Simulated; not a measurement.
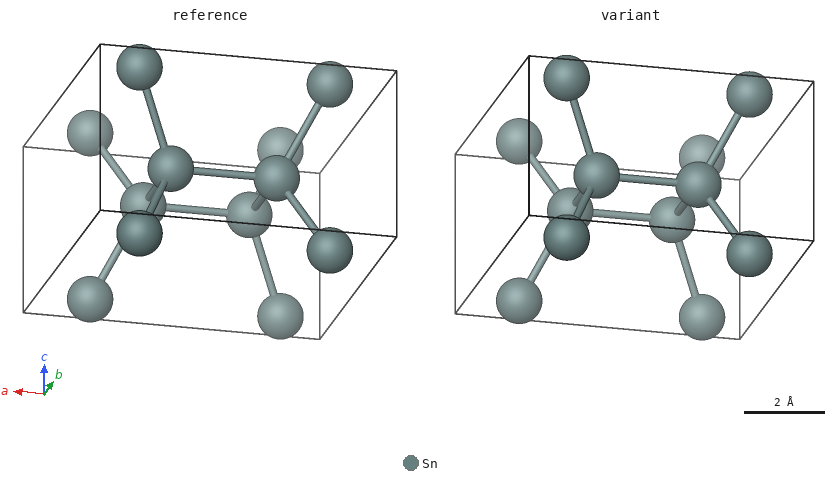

Left: a symmetric starting cell of Sn (made from another compound by putting Sn in place of Si). Right: the same structure after one change, at the same scale. Style: ball-and-stick. Shown: the conventional cell (2 times the calculation's cell), from a free direction. Lengths and directions refer to the drawn axes.

The calculation used DFT PBE, scalar-relativistic, plane waves, PAW. Set-up: plane-wave cutoff 420 eV; k-point mesh 12 × 12 × 12; occupations gaussian; smearing width 0.1 eV; no spin polarisation.

> Which change leads from the left to the right?

All lengths are scaled by −4.0 % (volume −11.4 %), the atoms keeping their fractional coordinates. No relaxation follows. The starting cell wasn't computed here and needn't be at equilibrium, so the pressure needn't be due to the change alone.

> How do the computed properties respond?

The pressure is 21.2 GPa (not all of it need come from the change, since the unchanged cell can be under pressure at this level too). The principal stresses (compression positive) are 22.1 GPa along c and 20.8 GPa across it. The largest forces, 0.35 eV/Å, act on 4 Sn atoms of the calculation's cell. Near-neighbour distances before and after: Sn–Sn 2.738 → 2.630 Å, Sn–Sn 2.698 → 2.590 Å. The space group stays I4/mmm (No. 139).

Time and hardware: the PBE single point behind this (4 atoms in its input) needed 22 s (wall time) on one thread (processor not recorded). The program was a development build.
